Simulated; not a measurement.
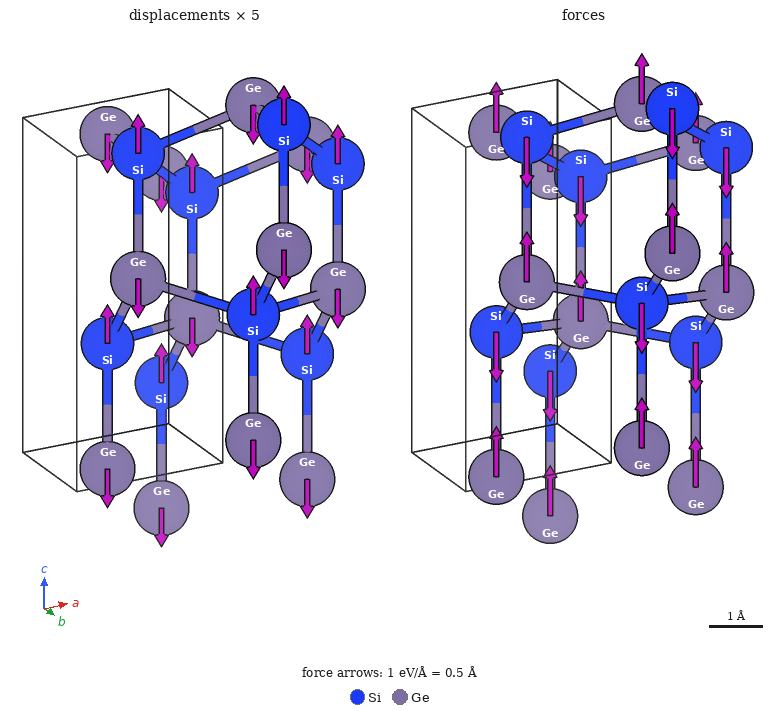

Left: a symmetric starting cell of SiGe, with purple arrows for the displacements applied to it (without the part that the change of the cell carries along). Right: the displaced structure with the computed forces. Besides, the cell is strained by +2.8 % along c and −0.2 % across it (volume +2.4 %). The picture is a ball-and-stick view of the cell of the calculation, repeated 2 × 2 × 1 with one cell outlined, seen from a free direction.

All numbers below come from an electronic-structure code, DFT PBEsol, scalar-relativistic, plane waves, PAW. Settings: plane-wave cutoff 420 eV; k-point mesh 12 × 12 × 6; occupations gaussian; smearing width 0.05 eV; no spin polarisation.

Question: How do the forces relate to the distortion?

Answer: Atoms are displaced by 0.15 Å relative to the cell. No relaxation follows. The starting cell wasn't computed here and needn't be at equilibrium, so pressure and forces aren't due to the change alone. The pressure is 1.0 GPa (not all of it need come from the change, since the unchanged cell can be under pressure at this level too). The principal stresses (compression positive) are −8.2 GPa along c and 5.7 GPa across it. The largest forces, 2 eV/Å, act on Si and Ge. The forces point straight back along the displacements (cosine −1.00). Among the bonded contacts that change: Ge–Si 2.414 → 2.790 Å, Ge–Si 2.396 → 2.310 Å. The space group stays P6_3mc (No. 186).

Cost: the PBEsol single point behind this (4 atoms in its input) took 21 s on one thread (processor not recorded). The command was `dft run input.yaml --threads 1 --pin off --max-ram 1331MiB --backend cpu --events-out ev --progress --plain --runs-dir out`. The program was a development build.
